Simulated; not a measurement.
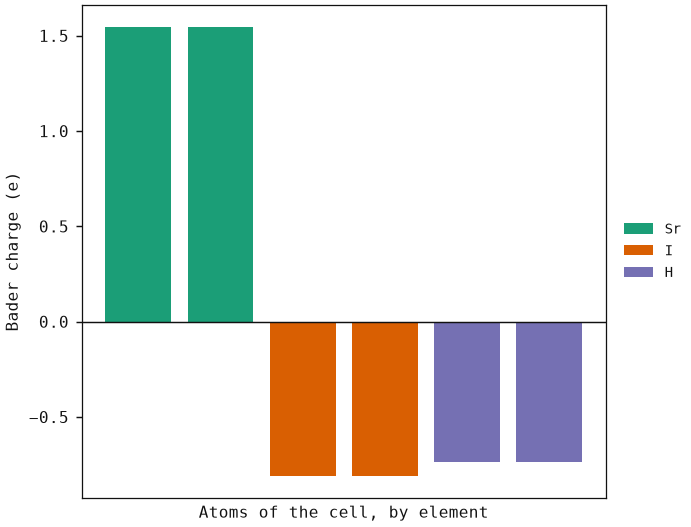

Describe the figure.

Bader charges of the atoms (positive: electrons lost). System: SrHI, space group P4/nmm, 6 atoms in the cell. DFT with r2SCAN, PAW plane waves, no spin polarisation, 6×6×3 k mesh, Fermi-Dirac smearing of 0.1 eV.

The Bader charges are Sr +1.54 e, H −0.74 e and I −0.81 e. Summed over the cell, Sr gives up most (3.1 e) and I takes most (1.6 e).

The atoms aren't at rest in this cell (largest force 1.8 eV/Å), so the relaxed material can differ.

Timing: the run behind this (6 atoms in its input) took 36 s (wall time) on one thread (processor not recorded). The program was a development build.
